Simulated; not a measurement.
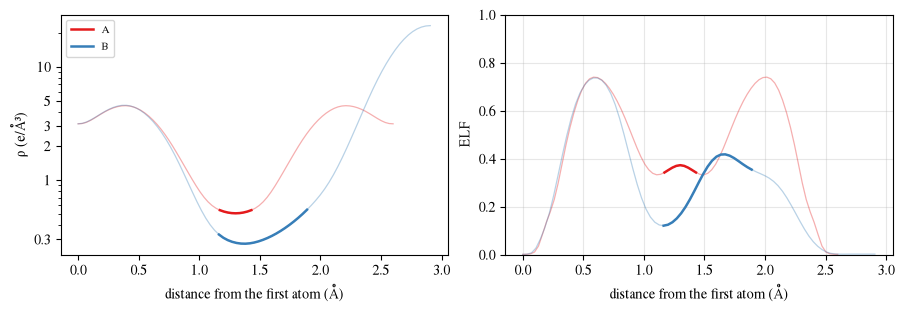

Figure 1: Ta3Sb. Valence pseudo-density and electron localisation function along straight lines between neighbouring atoms. Thin, pale parts lie inside the atomic spheres.

Space group Pm-3n.

These are results of an electronic-structure code, DFT LDA, scalar-relativistic, plane waves, PAW, not measurements.

In a PAW calculation such maps are meaningful between the atoms, not at the nuclei.

> Which curve belongs to which contact (Ta–Sb and Ta–Ta)? The first atom named is at distance zero.

Curve A: Ta–Ta (2.60 Å): the density is about 0.51 e/Å³ at the midpoint; the ELF is about 0.35 at the midpoint. Curve B: Ta–Sb (2.91 Å): ρ at the midpoint is about 0.28 e/Å³; the ELF is about 0.30 at the midpoint.

A run of the LDA cell relaxation behind this (8 atoms in its input) needed 19 s of wall time on 2 threads of AMD EPYC 9R45 (Zen 5), with a peak memory of 0.64 GiB. The host was shared, so the time is rough. The program was a development build.
